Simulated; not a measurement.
MnCuAs

Input file:

```
crystal:
  lattice:
    - [6.6194588903, 0.0, 0.0]
    - [0.0, 3.85800336, 0.0]
    - [0.0, 0.0, 7.3049354103]
  atoms:
    - { symbol: Mn, position: [0.95839007, 0.75, 0.18632322], spin: 4.0 }
    - { symbol: Mn, position: [0.04160993, 0.25, 0.81367678], spin: 4.0 }
    - { symbol: Mn, position: [0.45839007, 0.75, 0.31367678], spin: 4.0 }
    - { symbol: Mn, position: [0.54160993, 0.25, 0.68632322], spin: 4.0 }
    - { symbol: Cu, position: [0.88016151, 0.75, 0.56237624] }
    - { symbol: Cu, position: [0.11983849, 0.25, 0.43762376] }
    - { symbol: Cu, position: [0.38016151, 0.75, 0.93762376] }
    - { symbol: Cu, position: [0.61983849, 0.25, 0.06237624] }
    - { symbol: As, position: [0.25567845, 0.75, 0.62054524] }
    - { symbol: As, position: [0.74432154, 0.25, 0.37945476] }
    - { symbol: As, position: [0.75567846, 0.75, 0.87945476] }
    - { symbol: As, position: [0.24432155, 0.25, 0.12054524] }
magnetization:
  spin_polarized: true
scf:
  occupations: { method: fermi_dirac, width: 0.05 }
output:
  forces: true
  stress: true
  populations: true
  write_density: true
  write_potential: true
  elf: true
  volumetric_format: npy
hamiltonian:
  xc: pbesol
kpoints:
  mp_grid: { grid: [6, 10, 6] }
```

Command:

```sh
dft run input.yaml --threads 8 --pin off --max-ram 24576MiB --backend cpu --events-out ev --progress --plain --runs-dir out
```

Below, planes, directions and counts refer to the conventional cell (a = 6.62 Å, b = 3.86 Å, c = 7.30 Å, α = 90.00°, β = 90.00°, γ = 90.00°).

Space group Pnma; a structure from a database of computed crystals, not necessarily the ambient phase; computed pressure about −8 GPa in this cell; the SCF solution may not be the lowest one; the program warned that another magnetic order may lie lower; spin-polarised.

These are results of DFT PBEsol, scalar-relativistic, plane waves, PAW, not measurements.

Question: What will maps of the valence pseudo-density, electron localisation function and spin density show?

Answer: Mn–As (2.61 Å): ρ is about 0.33 e/Å³ halfway; the ELF is about 0.45 at the midpoint.
Cu–As (2.52 Å): ρ at the midpoint is about 0.36 e/Å³; the ELF is about 0.40 at the midpoint.
The spin density sits on Mn: +3.7 μB (×4) in one cell of 12 atoms, with smaller moments on other sites: Cu (up to +0.06 μB): parallel moments (a ferromagnetic arrangement) in this solution. The cell of the calculation (12 atoms) carries 16.0 μB of net spin moment.

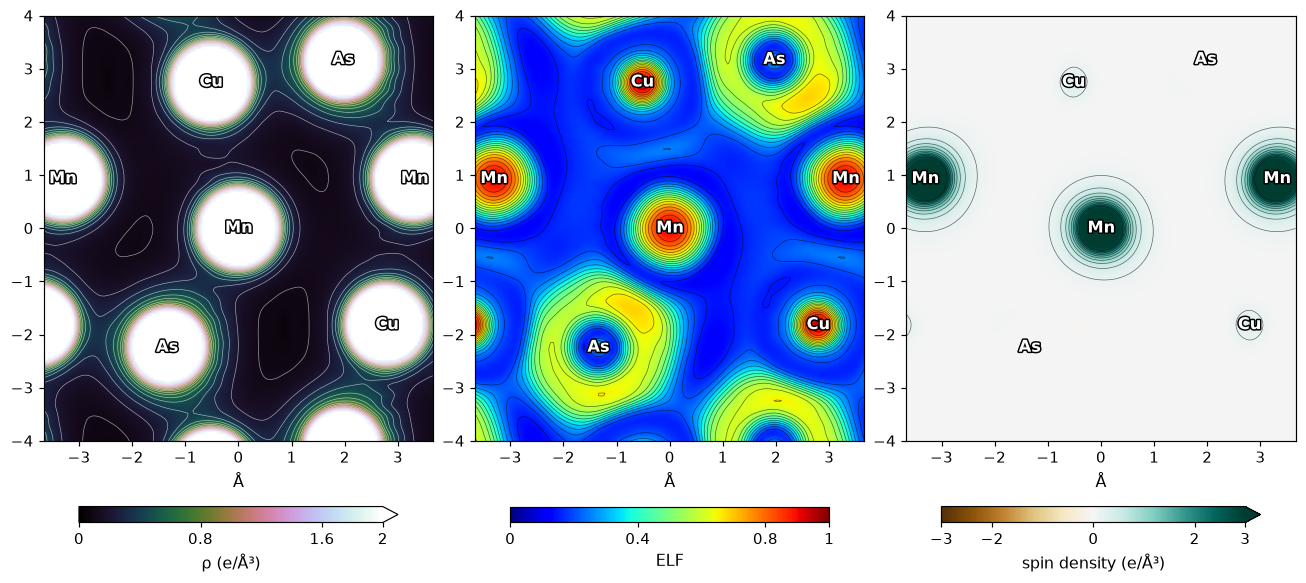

Computed valence pseudo-density, electron localisation function and spin density on the (010) plane of the conventional cell, in this order. 

Run time: the PBEsol single point behind this (12 atoms in its input) took 5.5 min of wall time on 8 threads of AMD EPYC (Zen 3), with a peak memory of 3.5 GiB. The host was shared with other jobs. The program was a development build.
